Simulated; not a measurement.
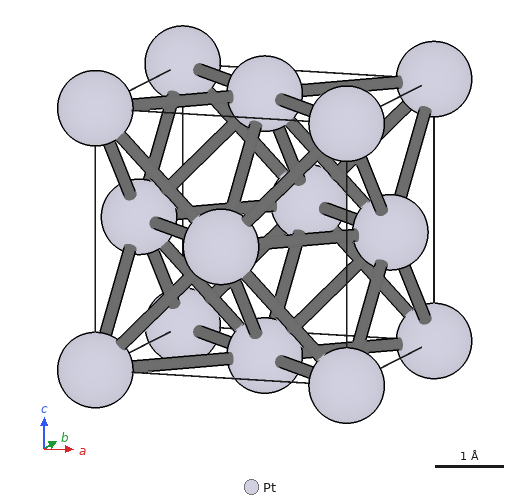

Drawn in the ball-and-stick manner and seen slightly off an axis. The edges of the conventional unit cell are marked.

Pt, face-centred cubic (Cu type), space group Fm-3m (No. 225), a = 3.970 Å, b = 3.970 Å, c = 3.970 Å, α = 90.00°, β = 90.00°, γ = 90.00°. Its origin is a structure as deposited in the Crystallography Open Database. Earlier steps of the study may have refined or changed the cell and positions. The program was used for an electronic-structure calculation on it.

This one geometry was computed with an electronic-structure code (DFT, plane waves, PAW) at four levels of theory: LDA, r2SCAN, PBE and PBE with spin-orbit coupling.

Which level gives the highest pressure at this volume, and what does that say about its equilibrium volume?

Highest: PBE (0.0 GPa) and PBE with spin-orbit coupling (0.5 GPa), which points to the largest equilibrium volume. Lowest, with the smallest volume: LDA (-15.3 GPa). Levels within 0.5 GPa of each other can't be told apart.

How does the band gap change with the level of theory?

All levels give a metal.

Collect the results in a table.

| level | cutoff (eV) | k-mesh of the run's cell | gap (eV) | pressure (GPa) |
| --- | --- | --- | --- | --- |
| LDA | 420 | 18×18×18 | metal | -15.3 |
| r2SCAN | 500 | 18×18×18 | metal | -5.8 |
| PBE | 420 | 18×18×18 | metal | 0.0 |
| PBE with spin-orbit coupling | 420 | 18×18×18 | metal | 0.5 |

Gaps are taken on the k-mesh, the band path or extra points of each run.

Wall time of the runs: LDA single point, 5.9 s; PBE single point, 8 s; PBE single point with spin-orbit coupling, 8.4 s; r2SCAN single point, 10 s. They ran on one thread of Arm Neoverse V2 or Intel Xeon 6975P-C (Granite Rapids). The times give a sense of scale, and aren't a controlled comparison. The hosts were shared, so the times are rough. The program was a development build.
